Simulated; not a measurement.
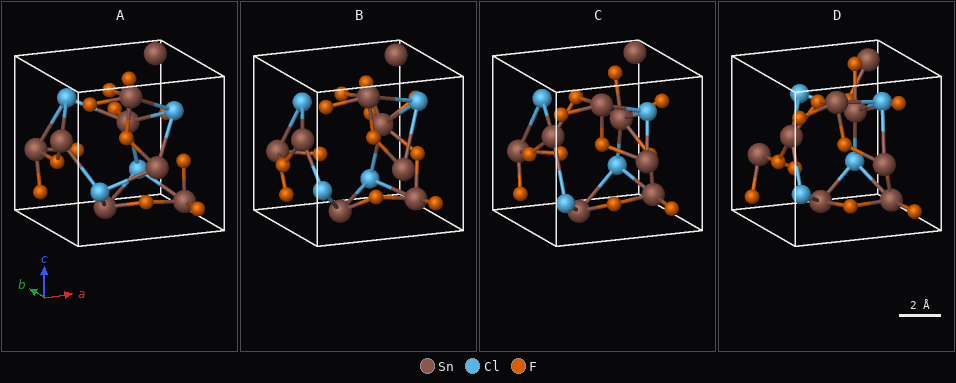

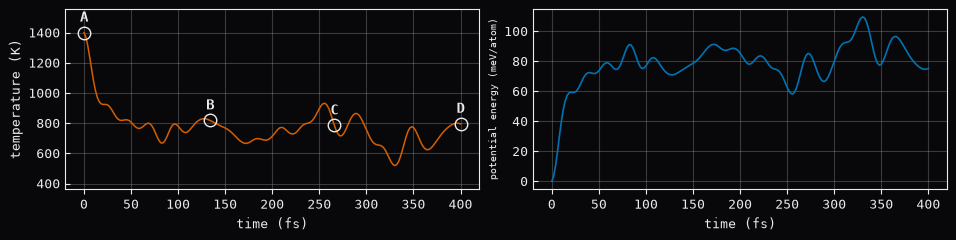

A Born-Oppenheimer molecular dynamics run of a 24-atom cell of Sn$_{2}$ClF$_{3}$ (set up in P2_13), 400 fs long. Frames (A at 0 fs, B at 134 fs, C at 266 fs, D at 400 fs) and the history of the run. The picture is a ball-and-stick view of the simulation cell, seen slightly off an axis. Atoms that leave the cell re-enter on the other side. Bonds to atoms that aren't drawn are left out.

The calculation used DFT PBEsol, scalar-relativistic, plane waves, PAW. Settings: plane-wave cutoff 200 eV; k-point mesh 1 × 1 × 1; Fermi-Dirac smearing 0.05 eV; low-accuracy preset; constant energy (NVE); velocities drawn for 1400 K; time step 2 fs.

Input file:
```yaml
accuracy: low
crystal:
  lattice:
    - [7.95216, 0.0, 0.0]
    - [0.0, 7.95216, 0.0]
    - [0.0, 0.0, 7.95216]
  atoms:
    - { symbol: Sn, position: [0.0994711, 0.9005289, 0.4005289] }
    - { symbol: Sn, position: [0.4005289, 0.0994711, 0.9005289] }
    - { symbol: Sn, position: [0.9005289, 0.4005289, 0.0994711] }
    - { symbol: Sn, position: [0.5994711, 0.5994711, 0.5994711] }
    - { symbol: Sn, position: [0.5696899, 0.0696899, 0.4303101] }
    - { symbol: Sn, position: [0.0696899, 0.4303101, 0.5696899] }
    - { symbol: Sn, position: [0.4303101, 0.5696899, 0.0696899] }
    - { symbol: Sn, position: [0.9303101, 0.9303101, 0.9303101] }
    - { symbol: Cl, position: [0.259378, 0.259378, 0.259378] }
    - { symbol: Cl, position: [0.740622, 0.759378, 0.240622] }
    - { symbol: Cl, position: [0.759378, 0.240622, 0.740622] }
    - { symbol: Cl, position: [0.240622, 0.740622, 0.759378] }
    - { symbol: F, position: [0.3710025, 0.8821738, 0.3736075] }
    - { symbol: F, position: [0.8710025, 0.6178262, 0.6263925] }
    - { symbol: F, position: [0.6289975, 0.3821738, 0.1263925] }
    - { symbol: F, position: [0.1289975, 0.1178262, 0.8736075] }
    - { symbol: F, position: [0.3821738, 0.1263925, 0.6289975] }
    - { symbol: F, position: [0.8821738, 0.3736075, 0.3710025] }
    - { symbol: F, position: [0.6178262, 0.6263925, 0.8710025] }
    - { symbol: F, position: [0.8736075, 0.1289975, 0.1178262] }
    - { symbol: F, position: [0.6263925, 0.8710025, 0.6178262] }
    - { symbol: F, position: [0.1263925, 0.6289975, 0.3821738] }
    - { symbol: F, position: [0.3736075, 0.3710025, 0.8821738] }
    - { symbol: F, position: [0.1178262, 0.8736075, 0.1289975] }
basis:
  ecutwfc: 200.0
kpoints:
  mp_grid: { grid: [1, 1, 1] }
hamiltonian:
  xc: pbesol
scf:
  occupations: { method: fermi_dirac, width: 0.05 }
  lower_state_search: "off"
md:
  timestep: 2
  n_steps: 200
  ensemble: nve
  temperature: 1400.0
  initial_velocities: maxwell_boltzmann
  seed: 761845
```

Command:
```bash
dft run input.yaml --threads 1 --pin off --max-ram 3072MiB --backend cpu --events-out ev --progress --plain --runs-dir out
```

Q: What happens in this trajectory?

A: Root-mean-square distances from the starting positions over the second half, with the common drift of all atoms taken out: Cl 0.81 Å, F 0.77 Å, Sn 0.71 Å. Against the typical shortest distance between atoms in the first frame, about 2.2 Å these are large excursions, but over 400 fs one can't yet tell strong vibration from the start of diffusion. The mean temperature in the second half is 740 K (standard deviation 92 K). The potential energy still changes at the end, so equilibrium isn't shown. The potential energy in the second half lies on average 82.0 meV per atom above the first frame. The total energy stays between 0 and 0.44 meV per atom of its start. A straight-line fit has a slope that amounts to +0.0094 meV per atom over 400 fs (under 0.1 % of the mean kinetic energy), and the ripple about it is 0.4 % of the kinetic energy's fluctuation. With a drift under 2 % and a ripple under 7 %, the integration is accurate. The plane-wave cutoff is below what these potentials need, so energies and forces are off.

Limits of the set-up: the cutoff lies below the recommended one; the program's low-accuracy preset was used.

Cost: 6 min on 1 thread of Arm Neoverse V1 (shared host), peak memory 0.35 GiB.
